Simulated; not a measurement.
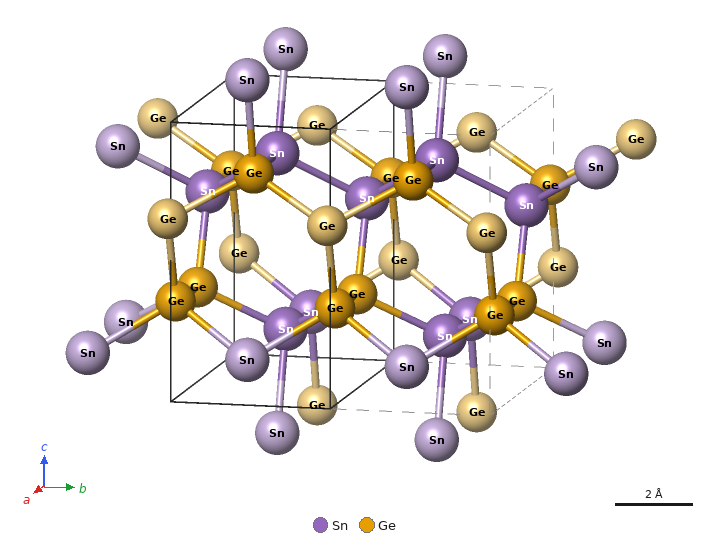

Shown here is a ball-and-stick view of the crystal, taken slightly off an axis. The structure is repeated 1×2×1 times; solid lines mark one conventional unit cell. Bonded atoms from the next cells complete the picture, in fainter colours. Cell: a = 7.123 Å, b = 4.303 Å, c = 7.459 Å, α = 90.00°, β = 90.05°, γ = 90.00°.

It has the composition SnGe. Space group Pm (No. 6), lattice primitive monoclinic. Atoms per cell: 8 (4 Sn, 4 Ge). The bond counts per atom are Sn 4 and Ge 4. The bonds build a three-dimensional framework.

The cell started as a structure listed in the Materials Project, with elements exchanged, so it need not be a known form of the compound. Atoms and cell were optimised with the program, DFT PBEsol, scalar-relativistic, plane waves, PAW.

Timing: the PBEsol cell relaxation behind this (8 atoms in its input) took 8.1 min of wall time on one thread of Intel Xeon 6975P-C (Granite Rapids), with a peak memory of 1.3 GiB. The host was shared, and the program was a development build.
